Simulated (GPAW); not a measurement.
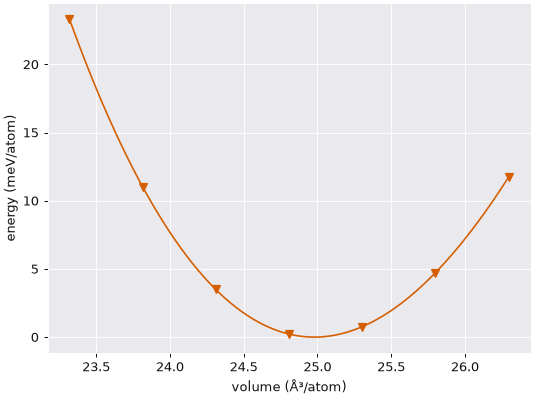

The figure shows the energy against volume for CdS, space group F-43m (No. 216).

Starting cell:
```
Cd S
1.0
     0.00000    2.91650    2.91650
     2.91650    0.00000    2.91650
     2.91650    2.91650    0.00000
Cd S
1 1
Cartesian
  0.0000 0.0000 0.0000
  1.4583 1.4583 1.4583
```

Calculation (GPAW 26.7.0): PAW DFT in plane waves, on a grid or in atomic orbitals, no spin polarisation; energies at scaled volumes of the given cell, shape and fractions fixed, counted from the fit's minimum, third-order Birch-Murnaghan fit. Level: PBE with D3(BJ).

| setting | value |
| --- | --- |
| k mesh | 6×6×6 |
| occupations | Fermi–Dirac |
| smearing width | 0.05 eV |
| potentials | GPAW PAW data sets (gpaw data 1.2.1) |
| wave cutoff | 600 eV |
| program settings | basis pw |

This calculation gives: equilibrium volume 24.98 Å³/atom and bulk modulus 59.6 GPa.

Now Cd is replaced by Hg on all its sites, which gives HgS in the same structure. Predict the effect.

The equilibrium volume rises from 24.98 to 26.11 Å³/atom (+4.5 %) and the bulk modulus falls from 59.6 to 56.2 GPa (−5.7 %).

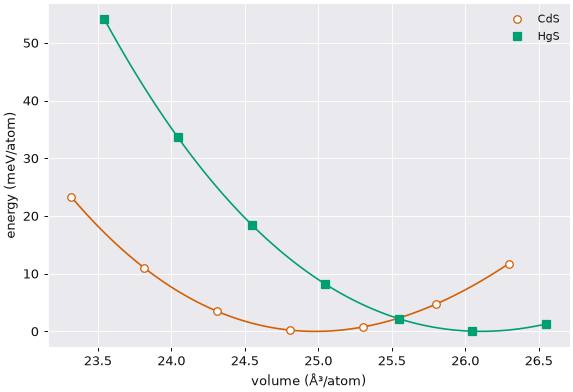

The two results together.

For HgS, limits of the calculation: spin-orbit coupling left out, heavy elements.

V0 and the bulk modulus come from third-order Birch–Murnaghan fits.

Of two timed runs behind this (PBE+D3(BJ) equation of state; inputs of 2 atoms), the shorter took 67 s of wall time and the longer 74 s, on one thread of Arm Neoverse V1. The hosts were shared with other jobs.
